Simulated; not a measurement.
Band-structure calculation of LuPO₄ (part 1 of 2)

The run: band-structure calculation of LuPO₄ (12 atoms in the cell). Method and program: DFT, r2SCAN+rVV10, plane waves, PAW, no spin polarisation.

The structure derives from a Materials Project entry. The geometry comes from this level: r2scan-rvv10.

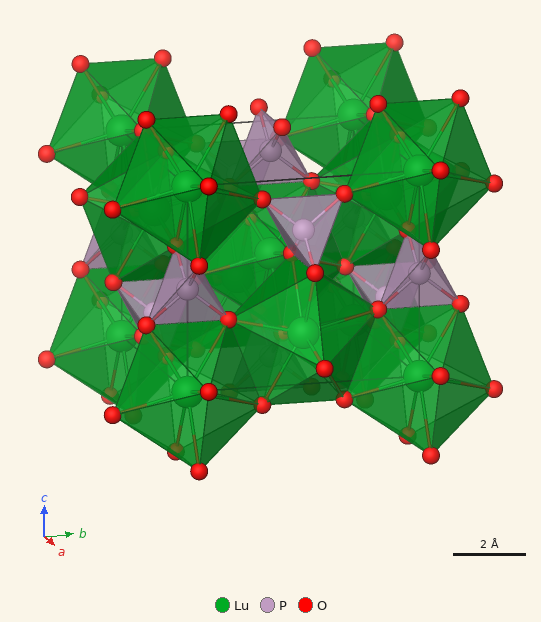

Figure 1. The structure as given in the input (polyhedral view of the cell 2 times as large as that of the calculation, set on its symmetry axes, seen slightly off an axis; polyhedra are completed across the faces of the cell). An atom can appear more than once, as a periodic image.

### Input
```yaml
crystal:
  lattice:
    - [-3.3842675636, 3.3842675636, 2.973698361]
    - [3.3842675636, -3.3842675636, 2.973698361]
    - [3.3842675636, 3.3842675636, -2.973698361]
  atoms:
    - { symbol: Lu, position: [0.0, 0.0, 0.0] }
    - { symbol: Lu, position: [0.75, 0.25, 0.5] }
    - { symbol: P, position: [0.25, 0.75, 0.5] }
    - { symbol: P, position: [0.5, 0.5, 0.0] }
    - { symbol: O, position: [0.5151979262, 0.3379150907, 0.1772828355] }
    - { symbol: O, position: [0.0879150907, 0.4106322552, 0.3227171645] }
    - { symbol: O, position: [0.0879150907, 0.7651979262, 0.6772828355] }
    - { symbol: O, position: [0.1606322552, 0.3379150907, 0.8227171645] }
    - { symbol: O, position: [0.6620849093, 0.8393677448, 0.1772828355] }
    - { symbol: O, position: [0.2348020738, 0.9120849093, 0.3227171645] }
    - { symbol: O, position: [0.5893677448, 0.9120849093, 0.6772828355] }
    - { symbol: O, position: [0.6620849093, 0.4848020738, 0.8227171645] }
kpoints:
  mp_grid: { grid: [6, 6, 6] }
  band_path:
    path:
      - [0.0, 0.0, 0.0]
      - [0.0, 0.0, 0.5]
      - [-0.5, 0.5, 0.5]
      - [0.4430209517, 0.4430209517, -0.4430209517]
      - [-0.4430209517, 0.5569790483, 0.4430209517]
      - [0.25, 0.25, 0.25]
      - [0.0, 0.5, 0.0]
    npoints: 1
hamiltonian:
  xc: r2scan
  dispersion: rvv10
scf:
  occupations: { method: fermi_dirac, width: 0.03 }
  n_extra_bands: 7
output:
  forces: true
  stress: true
  eigenvalues: true
  write_density: true
  write_potential: true
  elf: true
  volumetric_format: npy
```

Run as:
```bash
dft run input.yaml --threads 4 --pin off --max-ram 4608MiB --backend cpu --events-out ev --progress --plain --runs-dir out
```

### Output
```
scf.n_extra_bands = 7 over 54 filled bands (N_el = 108.0): the run solves 61 bands
Engine: dft, aarch64-unknown-linux-gnu
Pseudopotentials: kind: paw
Pseudopotential: Lu, paw, valence charge 25, recommended cutoff 500 eV (meta_gga), Lu.paw
Pseudopotential: P, paw, valence charge 5, recommended cutoff 500 eV (meta_gga), P.paw
Pseudopotential: O, paw, valence charge 6, recommended cutoff 500 eV (meta_gga), O.paw
Functional definition: r2SCAN+rVV10
  parameter k0 = 0.174
  parameter k1 = 0.065
  parameter a1 = 4.9479
  exchange = r2scan_x(k0 = k0, k1 = k1, a1 = a1)
  correlation = r2scan_c + rvv10(11.95, 0.0093)
Crystal: 12 atoms, lattice volume = 136.234 Å³
Basis set: ecut = 500 eV, 3483 PW (Γ), exchange–correlation on 192×192×192 points (64 copies of the dense FFT grid, shifted against one another)
Bands: 61, of which v1, the nominal top of the filled ones, is band 54 counted from 1 (53 counted from 0)
Symmetry: 16 space group operations
Space group: I41/amd (ITA 141), of the structure as read, at distance tolerance 5.1e-5 Å
k-points: 30 of 216
Non-local potential: Lu, projectors of the file, l = 0: 3, l = 1: 2, l = 2: 2, l = 3: 3
Non-local potential: P, projectors of the file, l = 0: 2, l = 1: 2, l = 2: 2
Non-local potential: O, projectors of the file, l = 0: 2, l = 1: 2, l = 2: 1
PAW form: soft (Blöchl's): semilocal exchange-correlation on the pseudo side does not see the compensation charge
rVV10 density: all electrons in the spheres
PAW frozen core: Lu, regenerated for the run's functional (the file was generated under x = pbe(κ = 0.804, μ = 0.2195149727645171), c = pbe(β = 0.06672455060314922))
PAW frozen core: P, regenerated for the run's functional (the file was generated under x = pbe(κ = 0.804, μ = 0.2195149727645171), c = pbe(β = 0.06672455060314922))
PAW frozen core: O, regenerated for the run's functional (the file was generated under x = pbe(κ = 0.804, μ = 0.2195149727645171), c = pbe(β = 0.06672455060314922))
PAW one-centre angular grid: Lu, 974 points (default); XC on 160 Gauss nodes
PAW one-centre angular grid: P, 302 points (default); XC on 160 Gauss nodes
PAW one-centre angular grid: O, 302 points (default); XC on 160 Gauss nodes
Initial density: superposition of atomic densities (neutral atoms: chi_scale 0, normalization atom), corrected by the library's trained network
Initial wavefunctions: pseudopotential atomic-orbital guess
Functional: x = r2scan, c = r2scan + rvv10(b = 11.95, C = 0.0093); τ floored in thin density (d = 2e-4 eV/Å³)
SCF iter   1: F=—  HF=-35563.826249 eV  |F-HF|=—  |Δ(HF+E_count)|=         —  Δρ=9.34e-3  dr2=9.03e-2  dr2_τ=1.01e0  ethr=1.77e-3  ⟨swp⟩=9.0  Hψ=9157  notcnv=0  defer=1
preconditioner: auto → Resta (q_TF=auto, 2.625 Å⁻¹)  ε∞=5.0  [insulator: Δε(μ)=6.879 eV  Ē_g=16.238 eV  σ=0.030 eV  W_gap=1.00  n_scr=42 (ndim 8)  ℏωp=32.4 eV  f_vac=0.075  D(μ)=0.00/eV (n_scr^D=0)  ε∞_Penn≈5.0]
SCF iter   2: F=—  HF=-35564.081954 eV  |F-HF|=—  |Δ(HF+E_count)|=   2.56e-1  Δρ=6.76e-3  dr2=3.93e-2  dr2_τ=6.81e-3  ethr=8.36e-5  ⟨swp⟩=4.4  Hψ=4230  notcnv=0  defer=64
SCF iter   3: F=—  HF=-35564.063731 eV  |F-HF|=—  |Δ(HF+E_count)|=   1.82e-2  Δρ=4.29e-3  dr2=1.48e-2  dr2_τ=1.15e-3  ethr=3.63e-5  ⟨swp⟩=2.6  Hψ=3576  notcnv=0  defer=64
SCF iter   4: F=—  HF=-35564.062125 eV  |F-HF|=—  |Δ(HF+E_count)|=   1.61e-3  Δρ=6.11e-4  dr2=4.73e-4  dr2_τ=1.10e-4  ethr=1.37e-5  ⟨swp⟩=2.4  Hψ=3693  notcnv=0  defer=64
SCF iter   5: F=—  HF=-35564.062134 eV  |F-HF|=—  |Δ(HF+E_count)|=   9.21e-6  Δρ=1.76e-4  dr2=5.94e-5  dr2_τ=6.28e-6  ethr=4.38e-7  ⟨swp⟩=2.4  Hψ=3326  notcnv=0  defer=64
SCF iter   6: F=—  HF=-35564.062309 eV  |F-HF|=—  |Δ(HF+E_count)|=   1.75e-4  Δρ=5.25e-5  dr2=4.29e-6  dr2_τ=3.53e-7  ethr=5.50e-8  ⟨swp⟩=2.0  Hψ=3327  notcnv=0  defer=64
SCF iter   7: F=—  HF=-35564.062308 eV  |F-HF|=—  |Δ(HF+E_count)|=   6.63e-7  Δρ=2.22e-5  dr2=6.51e-7  dr2_τ=5.78e-8  ethr=3.97e-9  ⟨swp⟩=2.0  Hψ=3159  notcnv=0  defer=64
SCF iter   8: F=—  HF=-35564.062308 eV  |F-HF|=—  |Δ(HF+E_count)|=   6.64e-8  Δρ=4.66e-6  dr2=2.51e-8  dr2_τ=5.21e-9  ethr=9.26e-11  ⟨swp⟩=20.3  Hψ=16859  notcnv=0
SCF iter   9: F=-35564.062308 eV  HF=-35564.062308 eV  |F-HF|=5.82e-10  |Δ(HF+E_count)|=   7.31e-9  Δρ=9.89e-7  dr2=1.66e-9  dr2_τ=2.49e-10  ethr=2.33e-11  ⟨swp⟩=9.5  Hψ=13319  notcnv=0
SCF 1 converged in 9 iterations: F = -35564.062308 eV  dr2 = 1.66e-9
  greatest PAW one-centre occupation: 0.996 electrons in one spin orbital (limit 2), on the Lu atom at site 1 (counted from 0), in its partial waves of l = 3
```

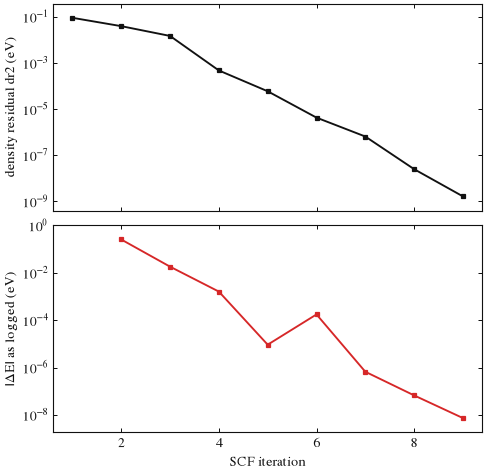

Figure 2. Convergence of the self-consistent field: density residual dr2 and size of the energy change against the SCF iteration. The residual falls at every step.

```
NSCF: frozen V_eff on 7 k-points
SCF converged after 9 iterations
Free energy (F): -35564.062308 eV
Harris-Foulkes:  -35564.062308 eV  (|F-HF|=5.82e-10)
Internal energy: -35564.062308 eV  (E = F + TS)
E sigma→0 (E₀):  -35564.062308 eV
Fermi energy:    11.652365 eV
--- Per-component energies (eV) ---
  E_band       = -131.596975
  E_kinetic    = 2429.222640
  E_local      = -17568.490563  (includes V_loc(G=0)·N_el)
  E_nonlocal   = 1580.041401
  E_hartree    = 7248.612462
  E_xc         = -1135.601952
  E_vxc        = -1575.668684  (∫ρ·V_xc dr)
  E_paw        = -17201.995361  (= ΣΔE_a)
  E_vpaw       = 411.575825  (= ΣTr[D̂ρ^β])
  E_aug_tail   = 0.006285  (compensation charges beyond the density's cutoff)
  E_vtau       = 94.488426  (kinetic-family band-sum trace: ∫τ·v_τ [+ j·A + Jᵃ·Aᵃ] dr)
  E_ewald      = -10916.775056
  E_core_change = 0.917834  (= ΣΔE_core)
  E_smearing   = -0.000000  (= −TS)
  E_closure    = -0.000000  (closes the sum)
  Σ components = -35564.062308   (vs F -35564.062308, Δ=0.00e0)
--- Forces (eV/Å), atoms counted from 1 ---
  atom   1  Lu     0.00000000     0.00000000     0.00000000
  atom   2  Lu     0.00000000     0.00000000     0.00000000
  atom   3  P      0.00000000    -0.00000000     0.00000000
  atom   4  P      0.00000000     0.00000000     0.00000000
  atom   5  O      0.00000000    -0.00009373    -0.00003819
  atom   6  O      0.00009373    -0.00000000    -0.00003819
  atom   7  O     -0.00009373     0.00000000    -0.00003819
  atom   8  O     -0.00000000     0.00009373    -0.00003819
  atom   9  O     -0.00009373     0.00000000     0.00003819
  atom  10  O      0.00000000     0.00009373     0.00003819
  atom  11  O      0.00000000    -0.00009373     0.00003819
  atom  12  O      0.00009373     0.00000000     0.00003819
  max |Σ_I F_I| component: 5.53e-18 eV/Å
--- Stress (GPa, compression-positive) ---
        0.003215       0.000000       0.000000
        0.000000       0.003215       0.000000
        0.000000       0.000000       0.002386
  P = ⅓ Tr σ = 0.0029 GPa (0.029 kbar)
--- Band table (eV; the first three rows and the last of 30) ---
  k-point 0: bands = ["-46.2519", "-46.2415", "-16.6200", "-16.6200", "-16.5910", "-16.4932", "-16.3471", "-16.3471", "-13.3924", "-12.8203", "-10.5819", "-10.5093", "-10.2725", "-10.2725", "-10.0819", "-10.0819", "-0.4758", "0.7906", "2.0867", "2.4432", "2.4432", "2.9702", "3.5810", "3.5810", "3.9506", "4.3785", "4.9993", "5.1366", "5.2565", "5.2565", "6.2003", "6.2003", "6.5707", "6.5707", "6.6212", "6.6212", "6.6369", "6.6739", "6.7456", "6.7536", "6.8303", "6.9086", "6.9086", "6.9121", "6.9167", "7.2246", "7.3079", "7.3079", "7.5486", "7.5486", "7.7751", "7.8203", "7.8203", "8.1933", "15.0626", "15.7109", "16.6588", "16.6932", "16.6932", "16.8410", "17.1038"]
  k-point 1: bands = ["-46.2512", "-46.2422", "-16.6577", "-16.6092", "-16.5283", "-16.5282", "-16.3759", "-16.3365", "-13.3152", "-12.8211", "-10.5498", "-10.4991", "-10.3114", "-10.2909", "-10.1472", "-10.1130", "-0.2964", "0.8642", "2.2064", "2.3955", "2.4230", "3.0790", "3.4010", "3.4153", "4.0887", "4.4867", "5.0462", "5.1785", "5.2358", "5.2708", "6.1671", "6.2512", "6.5061", "6.5392", "6.5706", "6.6078", "6.6285", "6.6734", "6.7484", "6.7598", "6.8263", "6.8263", "6.8648", "6.8930", "6.9085", "7.1468", "7.1838", "7.2467", "7.4590", "7.5318", "7.8051", "7.8155", "7.8353", "8.1137", "15.4359", "15.4984", "16.3816", "16.6271", "16.7502", "16.8712", "16.9219"]
  k-point 2: bands = ["-46.2493", "-46.2441", "-16.6716", "-16.5935", "-16.5755", "-16.4459", "-16.4442", "-16.3383", "-13.1313", "-12.8471", "-10.4692", "-10.4680", "-10.3828", "-10.3320", "-10.2894", "-10.1978", "0.1662", "0.9419", "2.3498", "2.4861", "2.5245", "3.0049", "3.0434", "3.1436", "4.3959", "4.7341", "4.8390", "5.2959", "5.4879", "5.4953", "5.8655", "6.3603", "6.3703", "6.4577", "6.4599", "6.5704", "6.5786", "6.5989", "6.6033", "6.7590", "6.7694", "6.8229", "6.8250", "6.8730", "6.8892", "6.9519", "6.9671", "7.0106", "7.5081", "7.5995", "7.7579", "7.8118", "7.8425", "7.9480", "15.3108", "15.7920", "16.3454", "16.5995", "16.6996", "16.9178", "16.9358"]
  k-point 29: bands = ["-46.2467", "-46.2467", "-16.6409", "-16.6409", "-16.5492", "-16.5492", "-16.3325", "-16.3325", "-13.0668", "-13.0668", "-10.6038", "-10.6038", "-10.1986", "-10.1986", "-10.1589", "-10.1589", "0.2668", "0.2668", "2.3624", "2.3624", "2.8347", "2.8347", "3.5054", "3.5054", "4.5412", "4.5412", "4.9912", "4.9912", "5.9207", "5.9207", "6.1588", "6.1588", "6.3756", "6.3756", "6.4700", "6.4700", "6.6988", "6.6988", "6.7077", "6.7077", "6.7676", "6.7676", "6.7912", "6.7912", "6.8960", "6.8960", "7.0892", "7.0892", "7.1843", "7.1843", "7.4187", "7.4187", "7.7300", "7.7300", "16.3624", "16.3624", "16.7489", "16.7489", "17.1066", "17.1066", "17.3164"]
```

Timing: the r2SCAN+rVV10 single point behind this (12 atoms in its input) took 22 s on 4 threads of Arm Neoverse V1, with a peak memory of 1.2 GiB. The host was shared, so the time is rough. The program was a development build.
